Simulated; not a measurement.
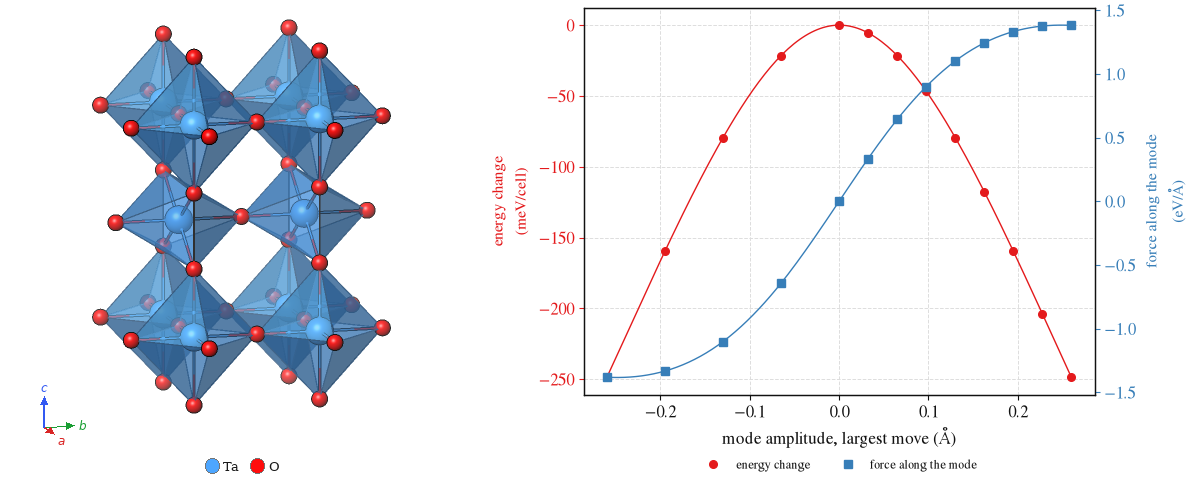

Plotted: energy change and force along the mode against mode amplitude for Ta₂O₅, space group Pmmm (No. 47). The cell is drawn beside the plot.

Structure:
```xyz
7
Lattice="3.6700 0.0000 0.0000 0.0000 3.8591 0.0000 0.0000 0.0000 6.4335" Properties=species:S:1:pos:R:3 pbc="T T T"
Ta    1.8350    0.0000    3.2167
Ta    0.0000    0.0000    0.0000
O     1.8350    1.9295    3.2167
O     0.0000    0.0000    4.3699
O     0.0000    1.9295    0.0000
O     1.8350    0.0000    0.0000
O     0.0000    0.0000    2.0635
```

Displacement pattern for amplitude 1 (x, y, z for each atom, in the order of the cell):
```json
{"atom": "Ta1", "x": "0.00", "y": "0.00", "z": "-0.05"}
{"atom": "Ta2", "x": "0.00", "y": "0.00", "z": "-0.06"}
{"atom": "O3", "x": "0.00", "y": "0.00", "z": "0.08"}
{"atom": "O4", "x": "0.00", "y": "0.00", "z": "0.16"}
{"atom": "O5", "x": "0.00", "y": "0.00", "z": "-0.11"}
{"atom": "O6", "x": "0.00", "y": "0.00", "z": "1.00"}
{"atom": "O7", "x": "0.00", "y": "0.00", "z": "0.16"}
```

Calculation: a normal mode of the cell frozen into a crystal at growing amplitude, by plane-wave density functional theory with PAW datasets, free energies less that of the undisturbed cell; scalar-relativistic. Level: PBEsol, no spin polarisation.

```json
{"setting": "wave cutoff", "value": "420 eV"}
{"setting": "k mesh", "value": "10×10×6"}
{"setting": "occupations", "value": "Gaussian"}
{"setting": "smearing width", "value": "0.03 eV"}
{"setting": "k shift", "value": "(0, 0, 0) (mesh steps)"}
{"setting": "start", "value": "relaxed"}
```

The points at mode amplitude −0.195, −0.065, 0.13 and 0.26 follow from computed ones by symmetry.

**Is the starting structure at a minimum along this coordinate?**

No: the energy falls on both sides, so the starting structure is a maximum along this path and is unstable to this distortion.

**At which mode amplitude is the energy change least?**

The lowest computed point is at mode amplitude −0.2600 Å (−248.8 meV/cell), at the edge of the range, so the minimum may lie beyond it; the curve passes over a maximum at 0.0000 Å (0.0 meV/cell).

**Read off the course of the force along the mode.**

It rises from −1.38 eV/Å at mode amplitude −0.2600 Å to 1.38 eV/Å at 0.2600 Å, and changes sign near 0.000 Å.

**What does the calculation give for the harmonic force constant k (E = k x²/2 near the start)?**

−10.4 eV/Å².

Time and hardware: 9 of the runs behind this (PBEsol single point; inputs of 7 atoms) took 6.9 to 34 s of wall time each (median 29 s), on 2 threads of Intel Xeon 6975P-C (Granite Rapids) or Intel Xeon Platinum 8259CL (Skylake/Cascade Lake). Launch command: `dft run input.yaml --threads 2 --pin off --max-ram 5120MiB --backend cpu --events-out ev --progress --plain --runs-dir out`. The hosts were shared, so the times are rough. The program was a development build.
